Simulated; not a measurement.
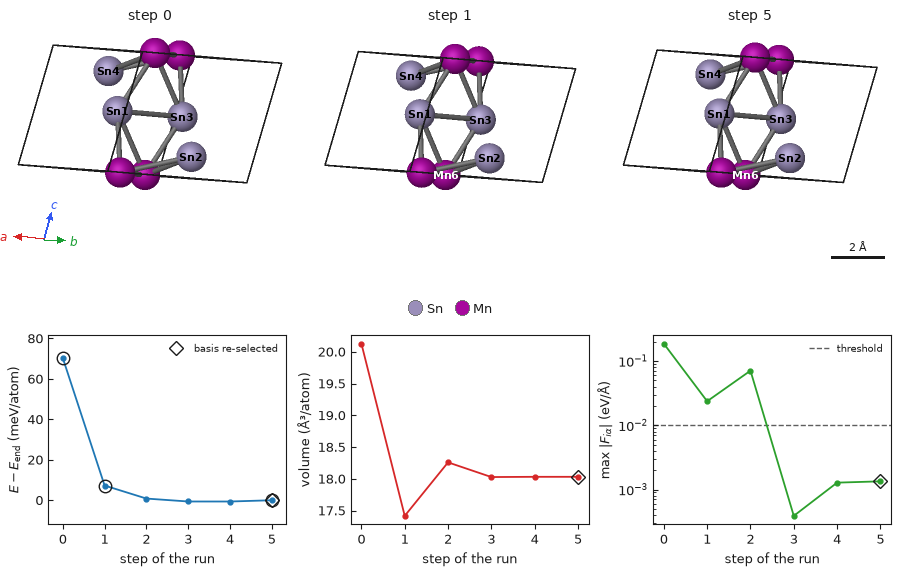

Frames of a relaxation of crystalline MnSn₂ (set up in I4/mcm), marked on the history of the run. Style: ball-and-stick. Shown: the cell of the calculation, from a free direction.

The run lets cell and atoms move.

Theory: Kohn-Sham DFT of a periodic cell, LDA, built-in PAW.

Input
```yaml
crystal:
  lattice:
    - [-3.3295, 3.3295, 2.7235]
    - [3.3295, -3.3295, 2.7235]
    - [3.3295, 3.3295, -2.7235]
  atoms:
    - { symbol: Sn, position: [0.8377, 0.6623, 0.5] }
    - { symbol: Sn, position: [0.3377, 0.8377, 0.1754] }
    - { symbol: Sn, position: [0.1623, 0.3377, 0.5] }
    - { symbol: Sn, position: [0.6623, 0.1623, 0.8246] }
    - { symbol: Mn, position: [0.75, 0.75, 0.0], spin: 4.0 }
    - { symbol: Mn, position: [0.25, 0.25, 0.0], spin: 4.0 }
hamiltonian:
  xc: lda
  pseudopotentials: { kind: paw }
magnetization:
  spin_polarized: true
kpoints:
  mp_grid: { grid: [6, 6, 6] }
scf:
  occupations: { method: fermi_dirac, width: 0.05 }
output:
  forces: true
  stress: true
  eigenvalues: true
relax:
  f_tol: 0.01
  max_steps: 40
  cell: { stress_tol: 0.05 }
```

Command:
```bash
dft run input.yaml --threads 2 --pin off --max-ram 5632MiB --backend cpu --events-out ev --progress --plain --runs-dir out
```

What happens along the run?

The largest moves relative to the cell, 0.022 Å, are those of Sn atoms. Mn stays in place. The volume changes by −10.4 %, with a = b = c 5.440 → 5.242 Å (−3.6 %), α 104.5° → 104.6°, β 104.5° → 104.6°, γ 119.9° → 119.7°. Among the contacts that change: Sn–Sn 3.185 → 3.054 Å, Mn–Sn 2.842 → 2.733 Å, Mn–Mn 2.723 → 2.633 Å, Sn–Sn 3.057 → 2.986 Å. The space group stays I4/mcm (No. 140). The energy falls by 70.3 meV per atom in 4 accepted moves (5 points after the start). Largest force component: 0.19 eV/Å at the start, 0.0013 eV/Å at the end. Pressure: −8.92 GPa at the start and 0.00 GPa at the end. The SCF was repeated once at an unchanged geometry on a basis and grid sized afresh for the cell, which shifted the energy by 0.6 meV per atom at most. Energy changes below include the shifts from bases selected anew. From step 0 to 1: Sn atoms move most (0.02 Å), volume −13.5 %, energy −63.0 meV per atom. From step 1 to 5: volume +3.5 %, energy −7.3 meV per atom.

```csv
step,"E − E(0), meV/atom","largest force component, eV/Å","pressure, GPa","volume, Å³/atom",note
0,0.00,0.1865,-8.92,20.128,
1,-63.04,0.0237,4.37,17.417,
2,-69.48,0.0709,-1.32,18.259,
3,-70.93,0.0004,0.03,18.028,
4,-70.94,0.0013,0.00,18.032,
5,-70.32,0.0013,0.00,18.032,"same geometry, new basis"
```

Limits of the set-up: only the magnetic order of this start and cell was tried (total moment 3.5 μB per cell).

Timing: a run of the LDA cell relaxation behind this (6 atoms in its input) took 1.8 min of wall time on 2 threads of AMD EPYC 7R43 (Zen 3), with a peak memory of 0.68 GiB. The host was shared, so the time is rough. The program was a development build.
